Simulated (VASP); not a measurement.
# CO2: 7 runs along one coordinate

System: CO2 (Cmce, 6 atoms in the cell).
Method: Kohn-Sham DFT of a periodic cell, PBEsol, VASP PAW PBE potentials, recommended, no spin polarisation (VASP 6.6.1).

The 7 runs differ only in the geometry, by an even scaling of the cell at fixed fractional positions. The structure derives from a Materials Project entry.

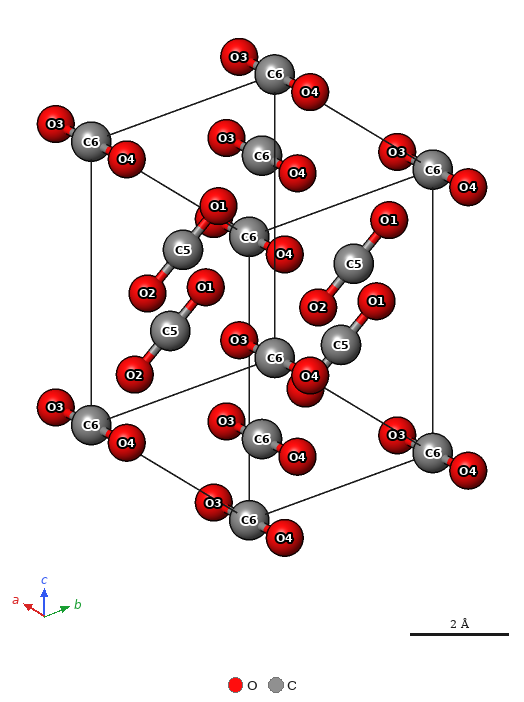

Figure 1. The structure of run 4 (ball-and-stick view of the cell 2 times as large as that of the calculation, set on its symmetry axes, seen at an oblique angle; atoms are numbered from 1 in the order of the input).

**INCAR of run 4**
```
SYSTEM = CO2
ALGO = Normal ; EDIFF = 1E-7
ENCUT = 520 ; GGA = PS
ISIF = 2 ; ISMEAR = -1
KPAR = 2 ; LASPH = .True.
LCHARG = .True. ; LREAL = .False.
LVHAR = .True. ; LWAVE = .False.
NBANDS = 25 ; NELM = 100
PREC = Accurate ; SIGMA = 0.05
```

**KPOINTS of run 4**
```
k-points
0
Gamma
  8 8 4
  0 0 0
```

**POSCAR of run 4**
```
CO2
1.0
    2.6359112300     -2.3873781200      0.0000000000
    2.6359112300      2.3873781200      0.0000000000
    0.0000000000      0.0000000000      6.5871749100
O C
4 2
Direct
    0.3065085700      0.6934914300      0.6081566100
    0.6934914300      0.3065085700      0.3918433900
    0.1934914300      0.8065085700      0.1081566100
    0.8065085700      0.1934914300      0.8918433900
    0.5000000000      0.5000000000      0.5000000000
    0.0000000000      0.0000000000      0.0000000000
```

Command:
```bash
cat potpaw_PBE.64/O/POTCAR potpaw_PBE.64/C/POTCAR > POTCAR
mpirun -np 2 vasp_std > vasp.out
```

Run 3 has the same physical settings and fractional positions; its lattice vectors (Å) are:
```
   2.618220   -2.371355    0.000000
   2.618220    2.371355    0.000000
   0.000000    0.000000    6.542964
```

**Results, with one run withheld**

```tsv
run	volume per atom (Å³)	free energy per atom, from the lowest run given (meV)	pressure (GPa)	gap on the mesh (eV)
1	12.988	42.06	12.11	6.79
2	13.265	23.61	8.70	6.70
3	13.541	?	?	?
4	13.818	3.06	2.78	6.52
5	14.094	0.00	0.21	6.44
6	14.370	1.20	−2.12	6.36
7	14.647	6.25	−4.25	6.29
```

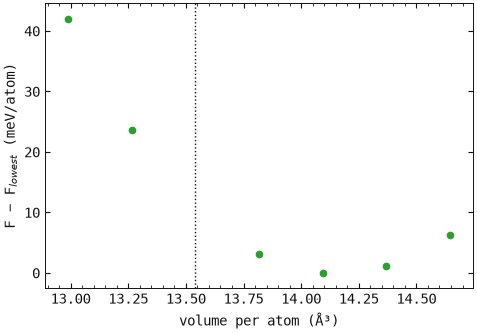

Figure 2. Free energy per atom of the runs given; the dotted line marks run 3.

What should run 3 give?

A cubic polynomial in V^(−2/3) (the Birch–Murnaghan form), fitted to the 6 runs given, misses them by at most 0.01 meV per atom. With x = V^(−2/3) − 0.17345 Å⁻², it reads F = 2.5988 + 2118.7 x + 4.1729e+05 x² − 4.1522e+05 x³ (meV per atom). At run 3 it gives 10.80 meV per atom, and the run itself gives 10.76. The slope of the fit gives a pressure −dF/dV of 5.91 GPa there, and the run prints 5.60 GPa. The two needn't agree exactly: the fit is approximate, and the printed stress carries an error of its own. The fit has its minimum at 14.152 Å³ per atom, where V d²F/dV² gives 124 GPa. Cell shape and fractional positions are held, so this is the stiffness under even scaling; the relaxed bulk modulus wasn't computed and can be far lower in a crystal of layers, chains or molecules like this one. The gap on the mesh goes, without turning, from 6.79 eV in run 1 to 6.29 eV in run 7; run 3 has 6.61 eV. These are gaps of this functional on this mesh, which can miss the band edges; they aren't the measured gap.

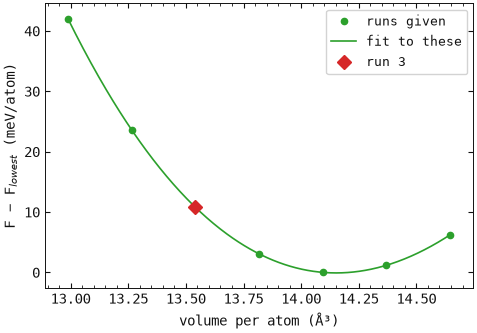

Figure 3. The fit and the withheld run.

**OSZICAR and lines of OUTCAR (run 3)**
```
N       E                     dE             d eps       ncg     rms          rms(c)
DAV:   1     0.164663812566E+03    0.16466E+03   -0.16956E+04  3150   0.118E+03
DAV:   2    -0.400761873528E+02   -0.20474E+03   -0.19601E+03  4289   0.273E+02
DAV:   3    -0.504915155001E+02   -0.10415E+02   -0.10352E+02  3780   0.623E+01
DAV:   4    -0.505777909821E+02   -0.86275E-01   -0.86224E-01  3878   0.660E+00
DAV:   5    -0.505787809945E+02   -0.99001E-03   -0.98987E-03  3970   0.694E-01    0.134E+01
DAV:   6    -0.478086476780E+02    0.27701E+01   -0.66569E+00  3632   0.186E+01    0.627E+00
DAV:   7    -0.475990641054E+02    0.20958E+00   -0.36477E-01  3930   0.432E+00    0.340E+00
DAV:   8    -0.475399002322E+02    0.59164E-01   -0.25694E-01  3862   0.319E+00    0.685E-01
DAV:   9    -0.475352492051E+02    0.46510E-02   -0.16582E-02  3819   0.911E-01    0.269E-01
DAV:  10    -0.475354498879E+02   -0.20068E-03   -0.46370E-03  3957   0.427E-01    0.526E-02
DAV:  11    -0.475356121686E+02   -0.16228E-03   -0.12657E-04  3469   0.802E-02    0.211E-02
DAV:  12    -0.475356457223E+02   -0.33554E-04   -0.26044E-05  4049   0.345E-02    0.496E-03
DAV:  13    -0.475356462676E+02   -0.54537E-06   -0.16127E-06  3602   0.920E-03    0.124E-03
DAV:  14    -0.475356462403E+02    0.27313E-07   -0.19809E-07  3509   0.327E-03
   1 F= -.47535646E+02 E0= -.47535646E+02  d E =-.176023E-10
[... from OUTCAR:]
  free energy    TOTEN  =       -47.53564624 eV
  energy without entropy =      -47.53564624  energy(sigma->0) =      -47.53564624
 E-fermi :  -1.9163     XC(G=0):  -8.4174     alpha+bet : -6.1539
  free  energy   TOTEN  =       -47.5356462403 eV
  energy  without entropy=      -47.5356462403  energy(sigma->0) =      -47.53564624
```

Wall time of the runs with 6 atoms in the input: PBEsol equation of state (5 runs), 29 to 32 s each; PBEsol single point, 32 s. They ran on 2 MPI ranks of Intel Xeon Platinum 8488C (Sapphire Rapids). Each time covers all that its run computed. The hosts were shared with other jobs.
